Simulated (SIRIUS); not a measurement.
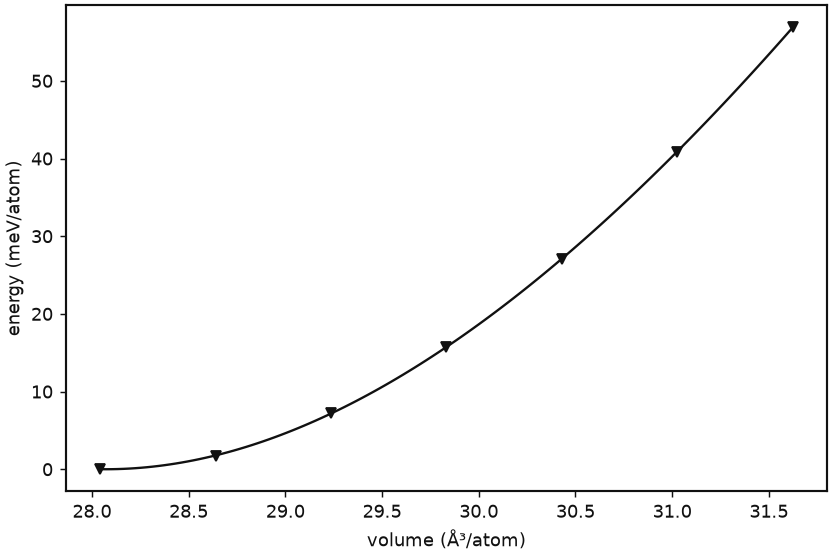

Plotted: energy against volume for ZnCdTeSe, space group R3m (No. 160).

Cell as given: a = 7.641 Å, b = 7.641 Å, c = 7.641 Å, α = 33.24°, β = 33.24°, γ = 33.24°; 4 atoms.

How it was computed, with SIRIUS 7.12.0: all-electron LAPW DFT, no spin polarisation; energies at scaled volumes of the given cell, shape and fractions fixed, counted from the fit's minimum, third-order Birch-Murnaghan fit. Level: PBEsol.

- k mesh: 7×7×7
- occupations: Fermi–Dirac
- smearing width: 0.05 eV
- potentials: all electron FP LAPW
- program settings: basis apw+lo standard, gk cutoff 3.56 1/bohr, pw cutoff 20 1/bohr

### What equilibrium volume and bulk modulus follow from the curve?

A third-order Birch–Murnaghan fit gives V0 = 28.07 Å³/atom, B0 = 51.5 GPa and B′ = 5.0.

Note: the fit and the printed pressures may not fully agree, or the minimum may lie near the end of the range; the atomic fractions, and in a volume scan the shape, are frozen while scaling, which makes layered, chain and framework solids too stiff.

Run time: the PBEsol equation of state behind this (4 atoms in its input) needed 46 min (wall time) on 2 threads of Intel Xeon Platinum 8375C (Ice Lake). The host was shared, so the time is rough.
